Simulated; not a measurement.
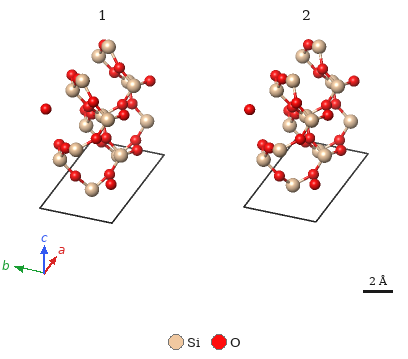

Two geometries of a slab of composition Si7O12 (cut from the P3_121 phase), drawn at one scale. One is the start of a relaxation, the other its converged end. Style: ball-and-stick. Shown: the 2 × 1 repeat of the cell, outlined in the plane, without the vacuum (origin shifted), from a free direction.

Level of theory: DFT PBEsol, scalar-relativistic, plane waves, PAW. (plane-wave cutoff 420 eV; k-point mesh 6 × 5 × 1; occupations gaussian; smearing width 0.05 eV; no spin polarisation; dipole correction; atoms relaxed in a fixed cell; force threshold 0.02 eV/Å; at most 60 steps)

**Which geometry has the lower energy?**

Structure 1 is the relaxed one. Case: (1 0 0) slab, atoms relaxed. The slab is the (1 0 0) face of SiO2. The largest moves relative to the structure's centre, 0.49 Å, are those of Si atoms. By element the largest moves are Si 0.49 Å, O 0.11 Å. The cell doesn't change. Near-neighbour distances that change, for instance: O–Si 1.623 → 1.664 Å, O–Si 1.623 → 1.635 Å. Bond angles that change, for instance: Si–O–Si 143.3° → 164.7°, O–Si–O 110.7° → 103.9°, Si–O–Si 143.3° → 146.3°. The energy falls by 0.308 eV per cell of the calculation in 6 accepted moves (7 points after the start). The largest force component goes from 2.2 to 0.0064 eV/Å. The line search rejected the trial step at point 5 of the run, counted from 0.

Timing: the PBEsol relaxation behind this (19 atoms in its input) needed 6 min of wall time on 2 threads of Intel Xeon Platinum 8488C (Sapphire Rapids), with a peak memory of 1.2 GiB. The command was `dft run input.yaml --threads 2 --pin off --max-ram 5120MiB --backend cpu --events-out ev --progress --plain --runs-dir out`. The host was shared with other jobs. The program was a development build.
